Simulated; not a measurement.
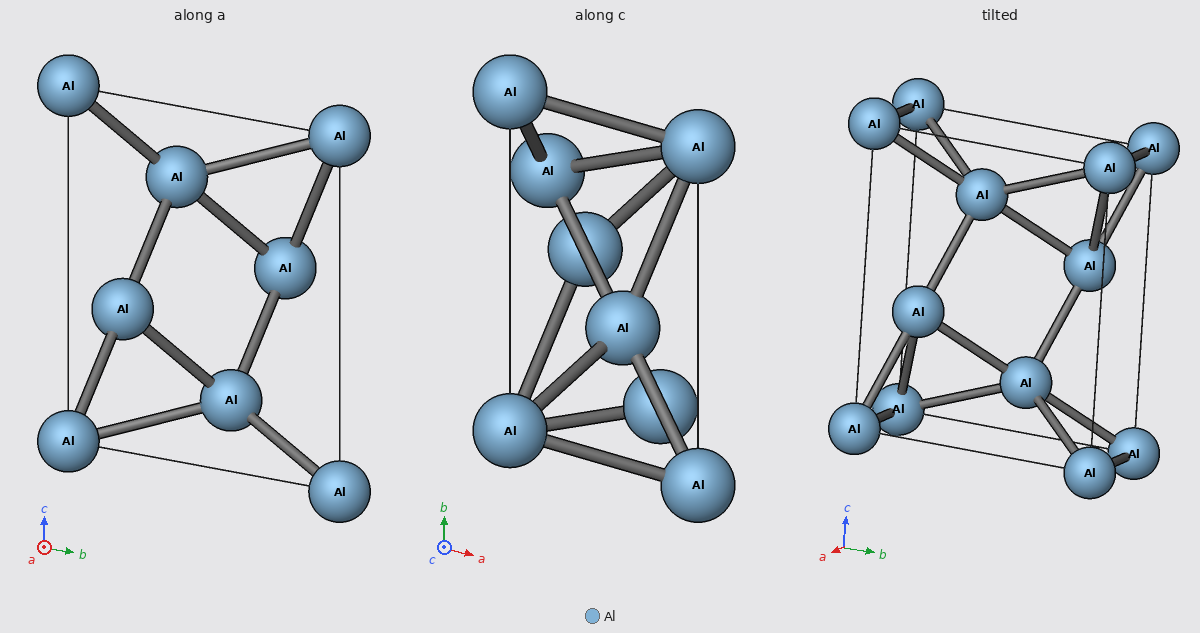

The image is a ball-and-stick drawing of a crystal, viewed along the a axis, along the c axis and slightly off an axis. Lines trace the edges of the unit cell.

Q: Count the atoms in the cell.

A: 5 (aluminium), counting shared atoms by their share.

Q: What is the topology of the bonding, in broad terms?

A: The bonds build a three-dimensional framework.

Q: What pseudo-symmetry does the cell have?

A: Strictly the space group is P-1 (No. 2, within 0.01 Å). It is a distorted form of a face-centred cubic structure, space group Fm-3m (No. 225) within 0.25 Å: face-centred cubic (Cu type).

Provenance: a structure based on an entry of the Crystallography Open Database. The cell was then strained or its atoms displaced on purpose. It was the input of a calculation with the program.

Cost: the PBE single point behind this (5 atoms in its input) needed 5.7 s of wall time on 4 threads of Intel Xeon at 2.7 GHz, with a peak memory of 0.59 GiB. The host was shared with other jobs. The program was a development build.
